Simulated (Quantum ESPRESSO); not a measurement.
## Electronic-structure run, with input and output: ZrB2

- system: ZrB2 (P6/mmm, 3 atoms in the cell)
- method: Kohn-Sham DFT of a periodic cell, r2SCAN, SG15 PBE 1.2, no spin polarisation (Quantum ESPRESSO 7.5)

The structure derives from an entry of the Crystallography Open Database.

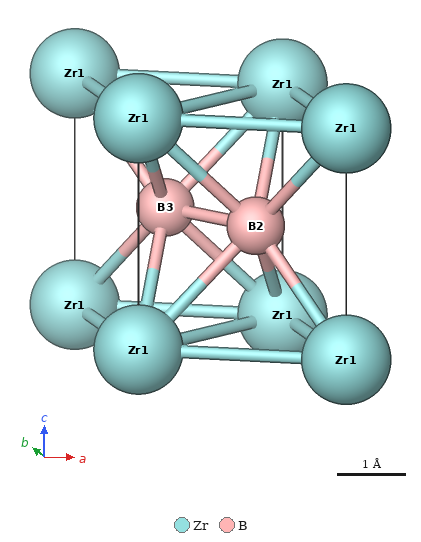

**Figure 1.** The structure as given in the input (ball-and-stick view of the cell of the calculation, seen slightly off an axis; atoms are numbered from 1 in the order of the input).

**The input**
```
&CONTROL
  calculation = 'scf'
  prefix = 'pwscf'
  outdir = './tmp'
  pseudo_dir = './pseudo'
  tprnfor = .true.
  tstress = .true.
  disk_io = 'low'
/
&SYSTEM
  ibrav = 0
  celldm(1) = 8
  nat = 3
  ntyp = 2
  ecutwfc = 70
  nbnd = 15
  input_dft = 'r2scan'
  occupations = 'smearing'
  smearing = 'fd'
  degauss = 0.00367493
  nosym = .true.
/
&ELECTRONS
  conv_thr = 1d-08
  electron_maxstep = 120
  mixing_beta = 0.5
/
ATOMIC_SPECIES
Zr    91.2240 Zr_ONCV_PBE-1.2.upf
B     10.8100 B_ONCV_PBE-1.2.upf
CELL_PARAMETERS alat
  0.7488039768830   0.0000000000000   0.0000000000000
 -0.3744019884415   0.6484832664362   0.0000000000000
  0.0000000000000   0.0000000000000   0.8345502997879
ATOMIC_POSITIONS crystal
Zr     0.0000000000    0.0000000000    0.0000000000
B      0.6666666667    0.3333333333    0.5000000000
B      0.3333333333    0.6666666667    0.5000000000
K_POINTS automatic
8 8 6 0 0 0
```

**File bands.in**
```
&CONTROL
  calculation = 'bands'
  prefix = 'pwscf'
  outdir = './tmp'
  pseudo_dir = './pseudo'
  disk_io = 'low'
  verbosity = 'high'
/
&SYSTEM
  ibrav = 0
  celldm(1) = 8
  nat = 3
  ntyp = 2
  ecutwfc = 70
  nbnd = 15
  input_dft = 'r2scan'
  occupations = 'smearing'
  smearing = 'fd'
  degauss = 0.00367493
  nosym = .true.
/
&ELECTRONS
  conv_thr = 1d-08
  electron_maxstep = 120
  mixing_beta = 0.5
  diago_full_acc = .true.
  startingwfc = 'random'
/
ATOMIC_SPECIES
Zr    91.2240 Zr_ONCV_PBE-1.2.upf
B     10.8100 B_ONCV_PBE-1.2.upf
CELL_PARAMETERS alat
  0.7488039768830   0.0000000000000   0.0000000000000
 -0.3744019884415   0.6484832664362   0.0000000000000
  0.0000000000000   0.0000000000000   0.8345502997879
ATOMIC_POSITIONS crystal
Zr     0.0000000000    0.0000000000    0.0000000000
B      0.6666666667    0.3333333333    0.5000000000
B      0.3333333333    0.6666666667    0.5000000000
K_POINTS crystal
60
 0.0000000000  0.0000000000  0.0000000000 1
 0.0714285714  0.0000000000  0.0000000000 1
 0.1428571429  0.0000000000  0.0000000000 1
 0.2142857143  0.0000000000  0.0000000000 1
 0.2857142857  0.0000000000  0.0000000000 1
 0.3571428571  0.0000000000  0.0000000000 1
 0.4285714286  0.0000000000  0.0000000000 1
 0.5000000000  0.0000000000  0.0000000000 1
 0.4583333333  0.0833333333  0.0000000000 1
 0.4166666667  0.1666666667  0.0000000000 1
 0.3750000000  0.2500000000  0.0000000000 1
 0.3333333333  0.3333333333  0.0000000000 1
 0.2916666667  0.2916666667  0.0000000000 1
 0.2500000000  0.2500000000  0.0000000000 1
 0.2083333333  0.2083333333  0.0000000000 1
 0.1666666667  0.1666666667  0.0000000000 1
 0.1250000000  0.1250000000  0.0000000000 1
 0.0833333333  0.0833333333  0.0000000000 1
 0.0416666667  0.0416666667  0.0000000000 1
 0.0000000000  0.0000000000  0.0000000000 1
 0.0000000000  0.0000000000  0.1000000000 1
 0.0000000000  0.0000000000  0.2000000000 1
 0.0000000000  0.0000000000  0.3000000000 1
 0.0000000000  0.0000000000  0.4000000000 1
 0.0000000000  0.0000000000  0.5000000000 1
 0.0714285714  0.0000000000  0.5000000000 1
 0.1428571429  0.0000000000  0.5000000000 1
 0.2142857143  0.0000000000  0.5000000000 1
 0.2857142857  0.0000000000  0.5000000000 1
 0.3571428571  0.0000000000  0.5000000000 1
 0.4285714286  0.0000000000  0.5000000000 1
 0.5000000000  0.0000000000  0.5000000000 1
 0.4583333333  0.0833333333  0.5000000000 1
 0.4166666667  0.1666666667  0.5000000000 1
 0.3750000000  0.2500000000  0.5000000000 1
 0.3333333333  0.3333333333  0.5000000000 1
 0.3000000000  0.3000000000  0.5000000000 1
 0.2666666667  0.2666666667  0.5000000000 1
 0.2333333333  0.2333333333  0.5000000000 1
 0.2000000000  0.2000000000  0.5000000000 1
 0.1666666667  0.1666666667  0.5000000000 1
 0.1333333333  0.1333333333  0.5000000000 1
 0.1000000000  0.1000000000  0.5000000000 1
 0.0666666667  0.0666666667  0.5000000000 1
 0.0333333333  0.0333333333  0.5000000000 1
 0.0000000000  0.0000000000  0.5000000000 1
 0.5000000000  0.0000000000  0.5000000000 1
 0.5000000000  0.0000000000  0.4166666667 1
 0.5000000000  0.0000000000  0.3333333333 1
 0.5000000000  0.0000000000  0.2500000000 1
 0.5000000000  0.0000000000  0.1666666667 1
 0.5000000000  0.0000000000  0.0833333333 1
 0.5000000000  0.0000000000  0.0000000000 1
 0.3333333333  0.3333333333  0.0000000000 1
 0.3333333333  0.3333333333  0.0833333333 1
 0.3333333333  0.3333333333  0.1666666667 1
 0.3333333333  0.3333333333  0.2500000000 1
 0.3333333333  0.3333333333  0.3333333333 1
 0.3333333333  0.3333333333  0.4166666667 1
 0.3333333333  0.3333333333  0.5000000000 1
```

Launch command:
```bash
OMP_NUM_THREADS=1 mpirun -n 2 pw.x -nk 2 -in pw.in > pw.out
OMP_NUM_THREADS=1 mpirun -n 2 pw.x -nk 2 -in bands.in > bands.out
```

**Output**
```
This program is part of the open-source Quantum ESPRESSO suite
     for quantum simulation of materials; please cite
         "P. Giannozzi et al., J. Phys.:Condens. Matter 21 395502 (2009);
         "P. Giannozzi et al., J. Phys.:Condens. Matter 29 465901 (2017);
         "P. Giannozzi et al., J. Chem. Phys. 152 154105 (2020);
          URL
     in publications or presentations arising from this work. More details at

     IMPORTANT: XC functional enforced from input :
     Exchange-correlation= R2SCAN
                           (   0   0   0   0   0 497 498)
     Any further DFT definition will be discarded
     Please, verify this is what you really want

     K-points division:     npool     =       2
     Subspace diagonalization in iterative solution of the eigenvalue problem:
     a serial algorithm will be used

     G-vector sticks info
     --------------------
     sticks:   dense  smooth     PW     G-vecs:    dense   smooth      PW
     Sum         685     685    223                16379    16379    3027

     Using Slab Decomposition

     bravais-lattice index     =            0
     lattice parameter (alat)  =       8.0000  a.u.
     unit-cell volume          =     207.4863 (a.u.)^3
     number of atoms/cell      =            3
     number of atomic types    =            2
     number of electrons       =        18.00
     number of Kohn-Sham states=           15
     kinetic-energy cutoff     =      70.0000  Ry
     charge density cutoff     =     280.0000  Ry
     scf convergence threshold =      1.0E-08
     mixing beta               =       0.5000
     number of iterations used =            8  plain     mixing
     Exchange-correlation= R2SCAN
                           (   0   0   0   0   0 497 498)

     celldm(1)=   8.000000  celldm(2)=   0.000000  celldm(3)=   0.000000
     celldm(4)=   0.000000  celldm(5)=   0.000000  celldm(6)=   0.000000

     crystal axes: (cart. coord. in units of alat)
               a(1) = (   0.748804   0.000000   0.000000 )
               a(2) = (  -0.374402   0.648483   0.000000 )
               a(3) = (   0.000000   0.000000   0.834550 )

     reciprocal axes: (cart. coord. in units 2 pi/alat)
               b(1) = (  1.335463  0.771030 -0.000000 )
               b(2) = (  0.000000  1.542060  0.000000 )
               b(3) = (  0.000000 -0.000000  1.198250 )

     PseudoPot. # 1 for Zr read from file:
     Zr_ONCV_PBE-1.2.upf
     Pseudo is Norm-conserving, Zval = 12.0
     Generated using ONCVPSP code by D. R. Hamann
     Using radial grid of  602 points,  6 beta functions with:
                l(1) =   0
                l(2) =   0
                l(3) =   1
                l(4) =   1
                l(5) =   2
                l(6) =   2

     PseudoPot. # 2 for B  read from file:
     B_ONCV_PBE-1.2.upf
     Pseudo is Norm-conserving, Zval =  3.0
     Generated using ONCVPSP code by D. R. Hamann
     Using radial grid of  602 points,  4 beta functions with:
                l(1) =   0
                l(2) =   0
                l(3) =   1
                l(4) =   1

     atomic species   valence    mass     pseudopotential
     Zr               12.00    91.22400     Zr( 1.00)
     B                 3.00    10.81000     B ( 1.00)

     No symmetry found

   Cartesian axes

     site n.     atom                  positions (alat units)
         1        Zr     tau(   1) = (   0.0000000   0.0000000   0.0000000  )
         2        B      tau(   2) = (   0.3744020   0.2161611   0.4172751  )
         3        B      tau(   3) = (  -0.0000000   0.4323222   0.4172751  )

     number of k points=   196  Fermi-Dirac smearing, width (Ry)=  0.0037

     Number of k-points >= 100: set verbosity='high' to print them.

     Dense  grid:    16379 G-vectors     FFT dimensions: (  32,  32,  36)

     WARNING: libxc functional with ID  497 depends
      on external parameters: check the user_guide of
      QE if you need to modify them or to check their
      default values.

     WARNING: libxc functional with ID  498 depends
      on external parameters: check the user_guide of
      QE if you need to modify them or to check their
      default values.

     Initial potential from superposition of free atoms

     starting charge      17.8131, renormalised to      18.0000
     Starting wfcs are random

     Self-consistent Calculation

     iteration #  1     ecut=    70.00 Ry     beta= 0.50
     Davidson diagonalization with overlap
     ethr =  1.00E-02,  avg # of iterations =  9.2

     total energy              =    -106.33171749 Ry
     estimated scf accuracy    <       3.15800980 Ry

     iteration #  2     ecut=    70.00 Ry     beta= 0.50
     Davidson diagonalization with overlap
     ethr =  1.00E-02,  avg # of iterations =  1.0

     total energy              =    -106.43172982 Ry
     estimated scf accuracy    <       0.57453877 Ry

     iteration #  3     ecut=    70.00 Ry     beta= 0.50
     Davidson diagonalization with overlap
     ethr =  3.19E-03,  avg # of iterations =  1.0

     total energy              =    -106.44431301 Ry
     estimated scf accuracy    <       0.07203007 Ry

     iteration #  4     ecut=    70.00 Ry     beta= 0.50
     Davidson diagonalization with overlap
     ethr =  4.00E-04,  avg # of iterations =  2.0

     total energy              =    -106.44657251 Ry
     estimated scf accuracy    <       0.00018364 Ry

     iteration #  5     ecut=    70.00 Ry     beta= 0.50
     Davidson diagonalization with overlap
     c_bands:  1 eigenvalues not converged
     c_bands:  1 eigenvalues not converged
     ethr =  1.02E-06,  avg # of iterations =  8.2

     total energy              =    -106.44675419 Ry
     estimated scf accuracy    <       0.00006803 Ry

     iteration #  6     ecut=    70.00 Ry     beta= 0.50
     Davidson diagonalization with overlap
     ethr =  3.78E-07,  avg # of iterations =  1.9

     total energy              =    -106.44676231 Ry
     estimated scf accuracy    <       0.00000987 Ry

     iteration #  7     ecut=    70.00 Ry     beta= 0.50
     Davidson diagonalization with overlap
     ethr =  5.48E-08,  avg # of iterations =  2.0

     total energy              =    -106.44676438 Ry
     estimated scf accuracy    <       0.00000223 Ry

     iteration #  8     ecut=    70.00 Ry     beta= 0.50
     Davidson diagonalization with overlap
     ethr =  1.24E-08,  avg # of iterations =  2.0

     End of self-consistent calculation

     Number of k-points >= 100: set verbosity='high' to print the bands.

     the Fermi energy is    16.0647 ev

!    total energy              =    -106.44676463 Ry
     estimated scf accuracy    <          5.3E-09 Ry
     smearing contrib. (-TS)   =      -0.00016158 Ry
     internal energy E=F+TS    =    -106.44660306 Ry

     The total energy is F=E-TS. E is the sum of the following terms:
     one-electron contribution =      -6.34638000 Ry
     hartree contribution      =      12.87766139 Ry
     xc contribution           =     -16.38709648 Ry
     ewald contribution        =     -96.59078797 Ry

     convergence has been achieved in   8 iterations

     Forces acting on atoms (cartesian axes, Ry/au):

     atom    1 type  1   force =     0.00000048    0.00000017   -0.00000031
     atom    2 type  2   force =    -0.00000011   -0.00000081    0.00000009
     atom    3 type  2   force =    -0.00000037    0.00000064    0.00000021

     Total force =     0.000001     Total SCF correction =     0.000001
     SCF correction compared to forces is large: reduce conv_thr to get better values

     Computing stress (Cartesian axis) and pressure

          total   stress  (Ry/bohr**3)                   (kbar)     P=       -0.82
  -0.00005640   0.00000001  -0.00000000           -8.30        0.00       -0.00
   0.00000001  -0.00005640  -0.00000000            0.00       -8.30       -0.00
  -0.00000000  -0.00000000   0.00009608           -0.00       -0.00       14.13

=------------------------------------------------------------------------------=
   JOB DONE.
=------------------------------------------------------------------------------=
```

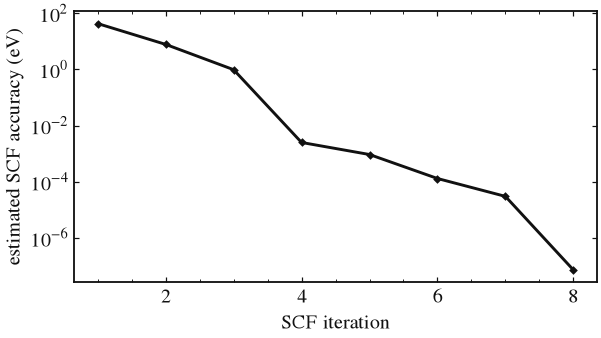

**Figure 2.** Convergence of the self-consistent field: estimated SCF accuracy against the iteration. The field takes 8 iterations in all.

**Key numbers**

```tsv
quantity	value
outcome	converged
space group (tolerance 0.01 Å)	P6/mmm (191)
electrons treated	18
free energy	−1448.2820 eV
Fermi energy of the self-consistent step	16.065 eV
gap on the k-point mesh	none (metallic)
pressure	−0.08 GPa
largest force (length of the vector)	under 0.001 eV/Å
hardware	2 threads of Arm Neoverse V1, 24 GiB of memory available, shared host
wall time	2.3 min (CPU time 4.5 min)
peak memory	0.22 GiB
```

**Notes**

Further notes kept with the run: potentials made for another functional. Notes on the run: SCF correction compared to forces is large. Points of doubt noted for this run: coarse mesh; potentials made for another functional.
